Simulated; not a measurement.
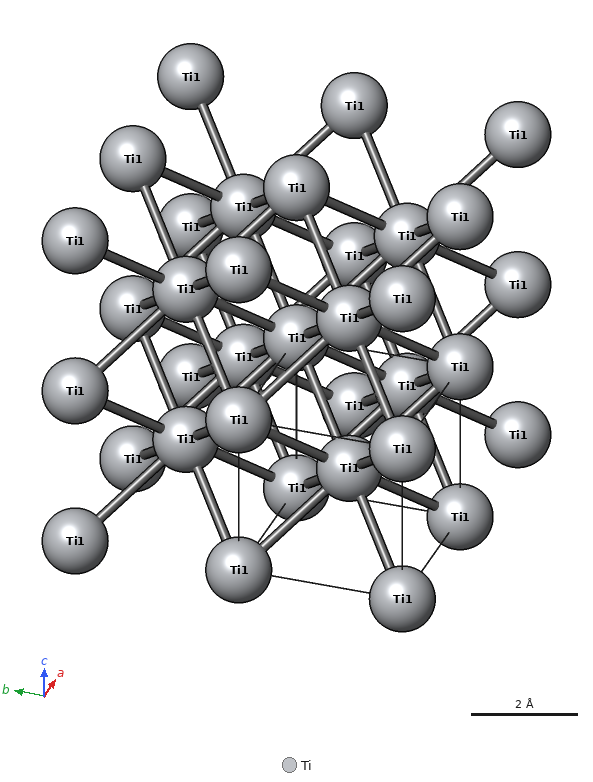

**Figure 1.** The structure (ball-and-stick view of the cell 2 times as large as that of the calculation, set on its symmetry axes, repeated 2 × 2 × 2, seen at an oblique angle; atoms are numbered from 1 in the order of the input). Near neighbours in the crystal (not all of them lie inside the picture): Ti has 8 Ti at 2.84 Å.

## Ti: a failed or faulty run and its cure

System: Ti (1 atom in the cell).
Method of the first run: DFT, LDA, plane waves, PAW, no spin polarisation.

The structure derives from an entry of the Crystallography Open Database. The run did not end well. Text and figures count atoms from 1; the logs count them from 0 in places.

**Input file, the first run**
```yaml
crystal:
  lattice:
    - [-1.641, 1.641, 1.641]
    - [1.641, -1.641, 1.641]
    - [1.641, 1.641, -1.641]
  atoms:
    - { symbol: Ti, position: [0.0, 0.0, 0.0] }
basis:
  ecutwfc: 420
kpoints:
  mp_grid: { grid: [22, 22, 22] }
hamiltonian:
  xc: lda
scf:
  occupations: { method: gaussian, width: 0.15 }
  max_iter: 3
output:
  forces: true
  eigenvalues: true
  stress: true
```

Launched with:
```bash
dft run input.yaml --threads 1 --pin off --max-ram 2560MiB --backend cpu --events-out ev --progress --plain --runs-dir out
```

Hardware: 1 thread of Intel Xeon (Sapphire Rapids), 192 GiB of memory available, shared host.

**Output (the first run)**
```
Engine: dft, x86_64-unknown-linux-gnu
Pseudopotentials: kind: paw
Pseudopotential: Ti, paw, valence charge 12, recommended cutoff 420 eV (normal), Ti.paw
Functional definition: SPW92
  exchange = slater_x
  correlation = pw_c
Crystal: 1 atoms, lattice volume = 17.676 Å³
Basis set: ecut = 420 eV, 369 PW (Γ)
Bands: 10, of which v1, the nominal top of the filled ones, is band 6 counted from 1 (5 counted from 0)
Symmetry: 48 space group operations
Space group: Im-3m (ITA 229), of the structure as read, at distance tolerance 2.6e-5 Å
k-points: 328 of 10648
Non-local potential: Ti, projectors of the file, l = 0: 3, l = 1: 2, l = 2: 3, l = 3: 1
PAW form: soft (Blöchl's): semilocal exchange-correlation on the pseudo side does not see the compensation charge
PAW frozen core: Ti, regenerated for the run's functional, and the local potential with it (the file was generated under x = pbe(κ = 0.804, μ = 0.2195149727645171), c = pbe(β = 0.06672455060314922))
PAW one-centre angular grid: Ti, 590 points (default); XC on 64 Gauss nodes
Initial density: superposition of atomic densities (neutral atoms: chi_scale 0, normalization atom), corrected by the library's trained network
Initial wavefunctions: pseudopotential atomic-orbital guess
Functional: x = slater, c = lda
SCF iter   1: F=—  HF=-2450.157884 eV  |F-HF|=—  |Δ(HF+E_count)|=         —  Δρ=5.54e-3  dr2=3.27e-3  ethr=1.77e-3  ⟨swp⟩=3.0  Hψ=33239  notcnv=0
preconditioner: auto → none  [metal: Δε(μ)=0.009 eV  Ē_g=4.020 eV  σ=0.150 eV  W_gap=0.03  n_scr=0 (ndim 8)  ℏωp=17.7 eV  f_vac=0.000  D(μ)=2.36/eV (n_scr^D=42)]
SCF iter   2: F=—  HF=-2450.157555 eV  |F-HF|=—  |Δ(HF+E_count)|=   3.28e-4  Δρ=2.77e-3  dr2=6.46e-4  ethr=2.73e-5  ⟨swp⟩=2.0  Hψ=17108  notcnv=0
SCF iter   3: F=—  HF=-2450.157567 eV  |F-HF|=—  |Δ(HF+E_count)|=   1.18e-5  Δρ=8.95e-4  dr2=1.44e-4  ethr=5.38e-6  ⟨swp⟩=2.0  Hψ=15592  notcnv=0
Error: did not converge after 3 iterations: dr2 = 1.44e-4 (threshold 1.00e-7), under the density mixer `msr1`, which `scf.mixing.algorithm: auto` chose by the deck's other keys (type `scf.mixing.algorithm: msr1` to keep it); raise `scf.max_iter`, which need not help a stalled SCF, or adjust the mixing (`scf.mixing`) or, under a smearing, its width (`scf.occupations.width`, in either direction: another width is another result); this SCF holds its density and magnetisation to the symmetry operations that it keeps, and cannot end on a state that breaks one of them: if the state sought breaks one, re-run with `crystal.symmetry.detect: false`, without `crystal.symmetry.time_reversal: true`, on a non-collinear deck whose state breaks time reversal, with `crystal.symmetry.time_reversal: false` beside it (there exact exchange or a DFT+U term alone can polarise the run; a magnetic state wants starting moments), where the deck allows it (that run may end on another state, and need not converge either) — the other mixer that `auto` picks from is left to try (`scf.mixing.algorithm: broyden`); it can need more iterations, either can converge an SCF that the other leaves open, and the two can end on different states; the input reference at `scf.mixing.algorithm` says more, and from which start to try it
```

> Diagnose this run and give a change of the input that cures it.

A setting was made wrong on purpose: too few SCF iterations. The cap is below what the field needs. The run did not converge: “did not converge after 3 iterations: dr2 = 1.44e-4 (threshold 1.00e-7), under the density mixer `msr1`, which `scf.mixing.algorithm: auto` chose by the deck's other keys (type `scf.mixing.algorithm: msr1` to keep it) …” Its last values aren't those of a finished run. Likely cause: The residual was still falling when the limit of 3 iterations cut the run off.

A run of the same system that converges differs from this input as follows (lines with − go, lines with + come):
```diff
-  max_iter: 3
```

**Output, shortened to warnings, some set-up lines, iterations and results (the second run)**
```
Basis set: ecut = 420 eV, 369 PW (Γ)
Symmetry: 48 space group operations
k-points: 328 of 10648
Initial density: superposition of atomic densities (neutral atoms: chi_scale 0, normalization atom), corrected by the library's trained network
[...]
SCF iter   1: F=—  HF=-2450.158112 eV  |F-HF|=—  |Δ(HF+E_count)|=         —  Δρ=5.56e-3  dr2=3.34e-3  ethr=1.77e-3  ⟨swp⟩=4.6  Hψ=17598  notcnv=0
SCF iter   2: F=—  HF=-2450.157558 eV  |F-HF|=—  |Δ(HF+E_count)|=   5.54e-4  Δρ=2.80e-3  dr2=6.46e-4  ethr=2.78e-5  ⟨swp⟩=1.0  Hψ=5904  notcnv=0
SCF iter   3: F=—  HF=-2450.157580 eV  |F-HF|=—  |Δ(HF+E_count)|=   2.24e-5  Δρ=1.00e-3  dr2=1.85e-4  ethr=5.38e-6  ⟨swp⟩=2.3  Hψ=4987  notcnv=0
SCF iter   4: F=—  HF=-2450.157519 eV  |F-HF|=—  |Δ(HF+E_count)|=   6.10e-5  Δρ=1.03e-4  dr2=4.96e-7  ethr=1.54e-6  ⟨swp⟩=2.8  Hψ=5394  notcnv=0
SCF iter   5: F=—  HF=-2450.157519 eV  |F-HF|=—  |Δ(HF+E_count)|=   3.86e-7  Δρ=1.66e-5  dr2=5.61e-8  ethr=4.14e-9  ⟨swp⟩=2.4  Hψ=5300  notcnv=0
SCF iter   6: F=-2450.157519 eV  HF=-2450.157519 eV  |F-HF|=3.18e-12  |Δ(HF+E_count)|=   1.72e-8  Δρ=3.01e-7  dr2=4.74e-12  ethr=4.67e-10  ⟨swp⟩=2.1  Hψ=10657  notcnv=0
SCF 1 converged in 6 iterations: F = -2450.157519 eV  dr2 = 4.74e-12
SCF converged after 6 iterations
Free energy (F): -2450.157519 eV
Harris-Foulkes:  -2450.157519 eV  (|F-HF|=3.18e-12)
Internal energy: -2450.131007 eV  (E = F + TS)
E sigma→0 (E₀):  -2450.144263 eV
Entropy (-TS):   -0.026512 eV (-26.512 meV/atom)
Fermi energy:    12.543076 eV
--- Per-component energies (eV) ---
  E_band       = -161.059621
  E_kinetic    = 271.893400
  E_local      = -827.168232  (includes V_loc(G=0)·N_el)
  E_nonlocal   = 12.388415
  E_hartree    = 337.352602
  E_xc         = -96.227642
  E_vxc        = -121.073756  (∫ρ·V_xc dr)
  E_paw        = -999.072096  (= ΣΔE_a)
  E_vpaw       = -171.804800  (= ΣTr[D̂ρ^β])
  E_aug_tail   = 0.000102  (compensation charges beyond the density's cutoff)
  E_ewald      = -1149.623506
  E_core_change = 0.325950  (= ΣΔE_core)
  E_smearing   = -0.026512  (= −TS)
  E_closure    = -0.000000  (closes the sum)
  Σ components = -2450.157519   (vs F -2450.157519, Δ=0.00e0)
--- Forces (eV/Å), atoms counted from 1 ---
  atom   1  Ti     0.00000000    -0.00000000     0.00000000
  max |Σ_I F_I| component: 5.85e-32 eV/Å
--- Stress (GPa, compression-positive) ---
      -10.806391       0.000000      -0.000000
       -0.000000     -10.806391      -0.000000
       -0.000000       0.000000     -10.806391
  P = ⅓ Tr σ = -10.8064 GPa (-108.064 kbar)
```

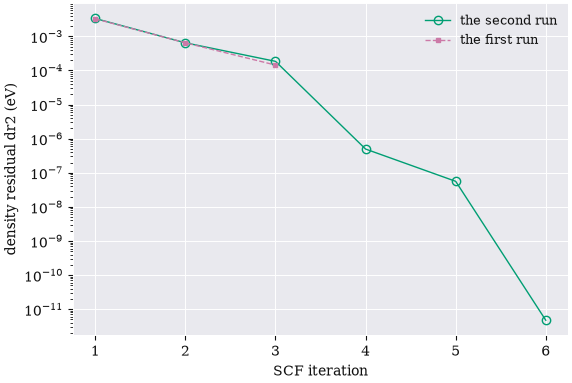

**Figure 2.** Convergence of the two runs: density residual dr2 against the SCF iteration. The second run takes 6 iterations in all, and the first run stops after 3.

**The two runs side by side**

| quantity | the first run | the second run |
| --- | --- | --- |
| outcome | not converged | converged |
| free energy per atom (eV) | – | −2450.1575 |
| gap on the mesh (eV) | – | 0.00 |
| pressure (GPa) | – | −10.81 |
| volume per atom (Å³) | – | 17.68 |
| largest force (eV/Å) | – | 0.000 |
| SCF iterations | – | 6 |
| irreducible k-points | – | 328 |
| plane waves at Γ | – | 369 |
| wall time (shared host) | 2.4 s | 3 s |

Notes on the second run: The cell is under a tension of 10.8 GPa at this level, so it is not at its volume of zero pressure.
